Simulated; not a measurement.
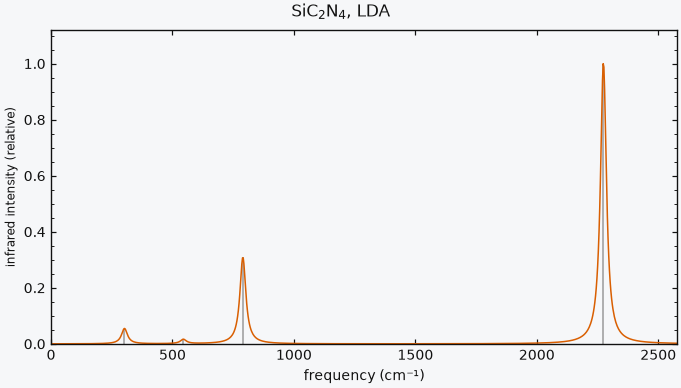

Infrared spectrum of the zone-centre phonons for SiC₂N₄, space group Pn-3m (No. 224). Lines are broadened by Lorentzians of 29 cm⁻¹ full width; the spectrum is scaled to its strongest line. These are zero-field (TO) frequencies; inactive modes don't show. Modes with imaginary frequency are left out of the spectrum.

Three modes are imaginary, the softest at 22.6i cm⁻¹, so the structure is dynamically unstable. The strongest infrared line is at 2274.3 cm⁻¹, followed by 789.8 (31 % of it).

Method: infrared-active and silent optical phonons at the zone centre of an insulator with atoms at rest in the given cell, intensity summed over the level, zero macroscopic field, imaginary frequencies are negative; PAW. Level: LDA, no spin polarisation.

- wave cutoff: 420 eV
- k mesh: 4×4×4
- occupations: fixed
- pressure: 0 GPa

Starting cell:
```
Si C N
1.0
     6.63053    0.00000    0.00000
     0.00000    6.63053    0.00000
     0.00000    0.00000    6.63053
Si C N
2 4 8
Direct
  0.00000 0.00000 0.00000
  0.50000 0.50000 0.50000
  0.75000 0.75000 0.75000
  0.75000 0.25000 0.25000
  0.25000 0.25000 0.75000
  0.25000 0.75000 0.25000
  0.85457 0.85457 0.85457
  0.64543 0.35457 0.35457
  0.14543 0.14543 0.85457
  0.35457 0.64543 0.35457
  0.85457 0.14543 0.14543
  0.64543 0.64543 0.64543
  0.14543 0.85457 0.14543
  0.35457 0.35457 0.64543
```

Input of the run:
```
crystal:
  lattice:
    - [6.6305330479, 0.0, 0.0]
    - [0.0, 6.6305330479, 0.0]
    - [0.0, 0.0, 6.6305330479]
  atoms:
    - { symbol: Si, position: [0.0, 0.0, 0.0] }
    - { symbol: Si, position: [0.5, 0.5, 0.5] }
    - { symbol: C, position: [0.75, 0.75, 0.75] }
    - { symbol: C, position: [0.75, 0.25, 0.25] }
    - { symbol: C, position: [0.25, 0.25, 0.75] }
    - { symbol: C, position: [0.25, 0.75, 0.25] }
    - { symbol: "N", position: [0.8545680737, 0.8545680737, 0.8545680737] }
    - { symbol: "N", position: [0.6454319263, 0.3545680737, 0.3545680737] }
    - { symbol: "N", position: [0.1454319263, 0.1454319263, 0.8545680737] }
    - { symbol: "N", position: [0.3545680737, 0.6454319263, 0.3545680737] }
    - { symbol: "N", position: [0.8545680737, 0.1454319263, 0.1454319263] }
    - { symbol: "N", position: [0.6454319263, 0.6454319263, 0.6454319263] }
    - { symbol: "N", position: [0.1454319263, 0.8545680737, 0.1454319263] }
    - { symbol: "N", position: [0.3545680737, 0.3545680737, 0.6454319263] }
basis:
  ecutwfc: 420
kpoints:
  mp_grid: { grid: [4, 4, 4] }
hamiltonian:
  xc: lda
scf:
  occupations: { method: fixed }
output:
  eigenvalues: true
phonons:
  method: dfpt
  dielectric: true
  rigid_motions: translations
```

Command:
```bash
dft run input.yaml --threads 4 --pin off --max-ram 12288MiB --backend cpu --events-out ev --progress --plain --runs-dir out
```

The LDA phonon run behind this needed 2.2 min of wall time on 4 threads of Intel Xeon at 2.5 GHz (Skylake/Cascade Lake), with a peak memory of 1.6 GiB. The host was shared, so the time is rough. The program was a development build.
